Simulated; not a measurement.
Given this structure:

```
CELL_PARAMETERS angstrom
3.87066 0.00000 0.00000
0.00000 3.87066 0.00000
0.00000 0.00000 3.87066
ATOMIC_POSITIONS crystal
Ir 0.00000 0.00000 0.00000
Ir 0.00000 0.50000 0.50000
Ir 0.50000 0.00000 0.50000
Ir 0.50000 0.50000 0.00000
```

**Say what kind of structure these coordinates give.**

The element is iridium. It is face-centred cubic, space group Fm-3m (No. 225). Type of structure: face-centred cubic (Cu type). The cell holds four atoms. Ir sits among twelve Ir in a cuboctahedral arrangement at 2.74 Å. The bonds build a three-dimensional framework.

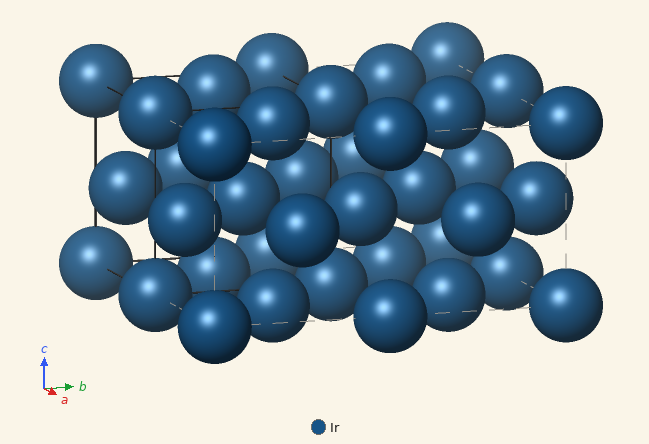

Spheres-only drawing of the structure, looking slightly off an axis. The solid frame is a single conventional unit cell within a 2×2×1 block.

The initial geometry was a structure as deposited in the Crystallography Open Database. Earlier steps of the study may have refined or changed the cell and positions. A calculation with the program used it as input.

Run time: the PBE single point behind this (4 atoms in its input) took 18 s of wall time on one thread of Intel Xeon at 2.5 GHz (Skylake/Cascade Lake), with a peak memory of 0.39 GiB. The host was shared with other jobs. The program was a development build.
